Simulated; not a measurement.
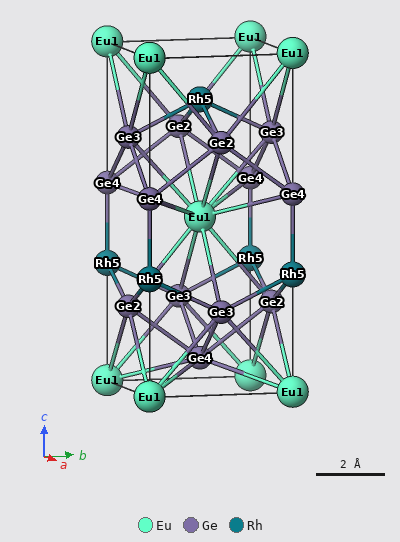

Figure 1. The structure as given in the input (ball-and-stick view of the cell 2 times as large as that of the calculation, set on its symmetry axes, seen slightly off an axis; atoms are numbered from 1 in the order of the input). An atom can appear more than once, as a periodic image.

## EuGe3Rh: single-point calculation

EuGe3Rh (5 atoms in the cell), computed with DFT, PBE, plane waves, PAW.

The structure derives from a Materials Project entry. The run did not end well. Figures and captions count atoms from 1; the log counts them from 0 in places.

### The input
```yaml
crystal:
  lattice:
    - [-2.2186174001, 2.2186174001, 5.0693548418]
    - [2.2186174001, -2.2186174001, 5.0693548418]
    - [2.2186174001, 2.2186174001, -5.0693548418]
  atoms:
    - { symbol: Eu, position: [0.0024237781, 0.0024237781, 0.0], spin: 7.36 }
    - { symbol: Ge, position: [0.2445046708, 0.7445046708, 0.5] }
    - { symbol: Ge, position: [0.7445046708, 0.2445046708, 0.5] }
    - { symbol: Ge, position: [0.5857939856, 0.5857939856, 0.0] }
    - { symbol: Rh, position: [0.3485729047, 0.3485729047, 0.0] }
  symmetry: { detect: false }
basis:
  ecutwfc: 420
kpoints:
  mp_grid: { grid: [10, 10, 10], shift: [0.5, 0.5, 0.5] }
hamiltonian:
  xc: pbe
scf:
  occupations: { method: gaussian, width: 0.05 }
  lower_state_search: "off"
output:
  forces: true
  eigenvalues: true
  stress: true
magnetization:
  spin_polarized: true
```

Machine: 8 threads of Intel Xeon @ 2.50GHz (Skylake/Cascade Lake), 32 GiB of memory available, shared host.

Launched with:
```bash
dft run input.yaml --threads 8 --pin off --max-ram 14336MiB --backend cpu --events-out ev --progress --plain --runs-dir out
```

### Output
```
Engine: dft, x86_64-unknown-linux-gnu
Pseudopotentials: kind: paw
Pseudopotential: Eu, paw, valence charge 17, recommended cutoff 420 eV (normal), Eu.paw
Pseudopotential: Ge, paw, valence charge 14, recommended cutoff 420 eV (normal), Ge.paw
Pseudopotential: Rh, paw, valence charge 17, recommended cutoff 420 eV (normal), Rh.paw
Functional definition: PBE
  parameter kappa = 0.804
  parameter beta = 0.06672455060314922
  exchange = pbe_x(kappa = kappa, mu = beta*pi^2/3)
  correlation = pbe_c(beta = beta)
Crystal: 5 atoms, lattice volume = 99.811 Å³
Basis set: ecut = 420 eV, 1961 PW (Γ), exchange–correlation on 80×80×80 points (8 copies of the dense FFT grid, shifted against one another)
Bands: 51, of which v1, the nominal top of the filled ones, is band 38 counted from 1 (37 counted from 0)
Symmetry: 1 space group operations
k-points: 500 of 1000 (time reversal used)
Non-local potential: Eu, projectors of the file, l = 0: 3, l = 1: 2, l = 2: 2, l = 3: 3
Non-local potential: Ge, projectors of the file, l = 0: 2, l = 1: 2, l = 2: 3, l = 3: 1
Non-local potential: Rh, projectors of the file, l = 0: 3, l = 1: 2, l = 2: 2, l = 3: 1
PAW form: soft (Blöchl's): semilocal exchange-correlation on the pseudo side does not see the compensation charge
PAW one-centre angular grid: Eu, 590 points (default); XC on 64 Gauss nodes
PAW one-centre angular grid: Ge, 590 points (default); XC on 64 Gauss nodes
PAW one-centre angular grid: Rh, 590 points (default); XC on 64 Gauss nodes
Initial density: superposition of atomic densities (chi_scale 0.1, normalization cell)
Starting moments: Σ|m| = 7.36 μB on 1 of 5 sites
Initial wavefunctions: pseudopotential atomic-orbital guess
Functional: x = pbe(κ = 0.804, μ = 0.2195149727645171), c = pbe(β = 0.06672455060314922)
SCF iter   1: F=—  HF=-28055.810037 eV  |F-HF|=—  |Δ(HF+E_count)|=         —  Δρ=1.97e-1 (↑1.97e-1 ↓1.49e-1)  dr2=5.38e0  dr2_m=2.67e1  M=7.183 μB ∫|m|=7.498 μB  β_m=1.00  ethr=3.10e-3  ⟨swp⟩=6.1  Hψ=170576  notcnv=0  defer=35
preconditioner: auto → Kerker (q_TF=auto, 2.607 Å⁻¹)  [metal: Δε(μ)=0.008 eV  Ē_g=17.224 eV  σ=0.050 eV  W_gap=0.08  n_scr=32 (ndim 8)  ℏωp=30.2 eV  f_vac=0.000  D(μ)=1.58/eV (n_scr^D=10)]
spin=Collinear: Kerker preconditioning applied to the charge; magnetization (m = ρ↑ − ρ↓) channel mixes plain (no charge-response kernel on spin).
SCF iter   2: F=—  HF=-28050.161670 eV  |F-HF|=—  |Δ(HF+E_count)|=    5.65e0  Δρ=1.87e-2 (↑1.64e-2 ↓1.87e-2)  dr2=4.73e-1  dr2_m=1.60e-1  M=6.800 μB ∫|m|=7.010 μB  β_m=0.30  ethr=3.10e-3  ⟨swp⟩=3.0  Hψ=126599  notcnv=0  defer=3494
SCF iter   3: F=—  HF=-28053.391578 eV  |F-HF|=—  |Δ(HF+E_count)|=    3.23e0  Δρ=2.52e-2 (↑2.52e-2 ↓1.13e-2)  dr2=5.82e-1  dr2_m=2.05e-1  M=6.889 μB ∫|m|=7.131 μB  β_m=1.00  ethr=6.23e-4  ⟨swp⟩=2.0  Hψ=88168  notcnv=0  defer=3527
SCF iter   4: F=—  HF=-28055.188235 eV  |F-HF|=—  |Δ(HF+E_count)|=    1.80e0  Δρ=3.20e-2 (↑3.20e-2 ↓6.09e-3)  dr2=1.28e0  dr2_m=2.53e-1  M=6.457 μB ∫|m|=6.673 μB  β_m=0.30  ethr=6.23e-4  ⟨swp⟩=3.1  Hψ=106750  notcnv=0  defer=3671
SCF iter   5: F=—  HF=-28056.399993 eV  |F-HF|=—  |Δ(HF+E_count)|=    1.21e0  Δρ=9.71e-3 (↑9.71e-3 ↓2.96e-3)  dr2=8.17e-2  dr2_m=2.61e-2  M=6.823 μB ∫|m|=7.012 μB  β_m=1.00  ethr=6.23e-4  ⟨swp⟩=2.7  Hψ=85566  notcnv=0  defer=3685
SCF iter   6: F=—  HF=-28056.944379 eV  |F-HF|=—  |Δ(HF+E_count)|=   5.44e-1  Δρ=5.07e-3 (↑5.07e-3 ↓2.00e-3)  dr2=2.59e-2  dr2_m=9.30e-3  M=6.758 μB ∫|m|=6.899 μB  β_m=0.30  ethr=1.07e-4  ⟨swp⟩=2.9  Hψ=98167  notcnv=0  defer=3641
SCF iter   7: F=—  HF=-28057.283988 eV  |F-HF|=—  |Δ(HF+E_count)|=   3.40e-1  Δρ=8.70e-3 (↑8.70e-3 ↓1.20e-3)  dr2=6.82e-2  dr2_m=2.15e-2  M=6.727 μB ∫|m|=6.861 μB  β_m=0.30  ethr=3.41e-5  ⟨swp⟩=2.4  Hψ=96127  notcnv=0  defer=3651
SCF iter   8: F=—  HF=-28057.424243 eV  |F-HF|=—  |Δ(HF+E_count)|=   1.40e-1  Δρ=9.87e-4 (↑9.87e-4 ↓8.19e-4)  dr2=7.54e-4  dr2_m=4.82e-4  M=6.787 μB ∫|m|=6.937 μB  β_m=1.00  ethr=3.41e-5  ⟨swp⟩=2.3  Hψ=94022  notcnv=0  defer=3650
SCF iter   9: F=—  HF=-28057.498485 eV  |F-HF|=—  |Δ(HF+E_count)|=   7.42e-2  Δρ=9.04e-4 (↑9.04e-4 ↓4.70e-4)  dr2=1.25e-3  dr2_m=1.17e-4  M=6.791 μB ∫|m|=6.943 μB  β_m=1.00  ethr=9.92e-7  ⟨swp⟩=2.4  Hψ=93363  notcnv=0  defer=3626
SCF iter  10: F=—  HF=-28057.534066 eV  |F-HF|=—  |Δ(HF+E_count)|=   3.56e-2  Δρ=7.70e-4 (↑7.70e-4 ↓2.51e-4)  dr2=3.02e-4  dr2_m=2.31e-4  M=6.784 μB ∫|m|=6.931 μB  β_m=0.30  ethr=9.92e-7  ⟨swp⟩=2.3  Hψ=92480  notcnv=0  defer=3626
Mixer restart at iter 10: flushing history
spin-set hold released at iteration 10 (site moments contracting): the magnetisation degrees of freedom join the quasi-Newton model from the next iteration; the mixer history was flushed
SCF iter  11: F=—  HF=-28057.551041 eV  |F-HF|=—  |Δ(HF+E_count)|=   1.70e-2  Δρ=1.06e-3 (↑1.06e-3 ↓3.31e-4)  dr2=1.92e-3  dr2_m=1.57e-4  M=6.794 μB ∫|m|=6.947 μB  β_m=0.65  ethr=3.98e-7  ⟨swp⟩=2.0  Hψ=81547  notcnv=0  defer=3614
SCF iter  12: F=—  HF=-28057.570833 eV  |F-HF|=—  |Δ(HF+E_count)|=   1.98e-2  Δρ=8.16e-3 (↑8.16e-3 ↓6.05e-4)  dr2=6.67e-2  dr2_m=1.63e-2  M=6.737 μB ∫|m|=6.867 μB  β_m=0.39  ethr=3.98e-7  ⟨swp⟩=3.1  Hψ=104549  notcnv=0  defer=3630  recentre
SCF iter  13: F=—  HF=-28057.567212 eV  |F-HF|=—  |Δ(HF+E_count)|=   3.62e-3  Δρ=6.86e-4 (↑6.86e-4 ↓2.36e-4)  dr2=2.12e-4  dr2_m=1.92e-4  M=6.785 μB ∫|m|=6.931 μB  β_m=0.68  ethr=3.98e-7  ⟨swp⟩=2.8  Hψ=95156  notcnv=0  defer=3631
SCF iter  14: F=—  HF=-28057.568122 eV  |F-HF|=—  |Δ(HF+E_count)|=   9.10e-4  Δρ=5.51e-4 (↑5.51e-4 ↓8.89e-5)  dr2=3.01e-4  dr2_m=8.11e-5  M=6.785 μB ∫|m|=6.931 μB  β_m=0.84  ethr=2.78e-7  ⟨swp⟩=2.0  Hψ=79076  notcnv=0  defer=3623
SCF iter  15: F=—  HF=-28057.568113 eV  |F-HF|=—  |Δ(HF+E_count)|=   9.11e-6  Δρ=2.98e-4 (↑2.98e-4 ↓3.94e-5)  dr2=9.46e-5  dr2_m=2.05e-5  M=6.786 μB ∫|m|=6.932 μB  β_m=0.64  ethr=2.78e-7  ⟨swp⟩=1.2  Hψ=47687  notcnv=0  defer=3623
SCF iter  16: F=—  HF=-28057.568105 eV  |F-HF|=—  |Δ(HF+E_count)|=   8.11e-6  Δρ=5.80e-5 (↑5.80e-5 ↓1.23e-5)  dr2=5.21e-6  dr2_m=6.30e-7  M=6.787 μB ∫|m|=6.934 μB  β_m=0.59  ethr=1.24e-7  ⟨swp⟩=1.2  Hψ=49522  notcnv=0  defer=3623
```

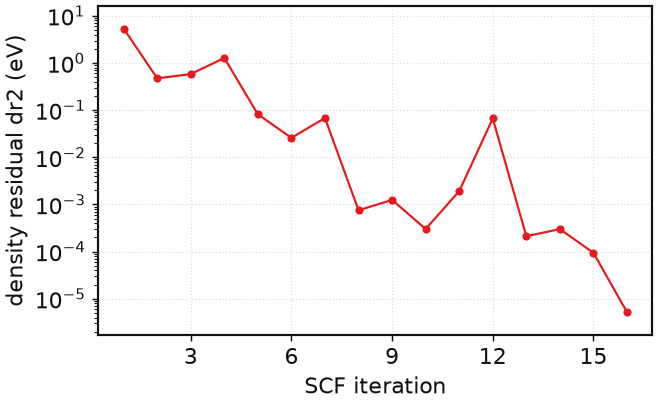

Figure 2. Convergence of the self-consistent field: density residual dr2 against the SCF iteration. The run ended after 16 iterations.

### Outcome

- outcome: stopped at the time limit
- space group (tolerance 0.01 Å): I4mm (107)
- wall time: 1.9 min (CPU time 14 min)
- peak memory: 3.2 GiB

Settings chosen away from the usual ones: crystal.symmetry set to {"detect": false}; kpoints.mp_grid.shift set to [0.5, 0.5, 0.5]. The run was cut off by its time limit, so the output is incomplete.
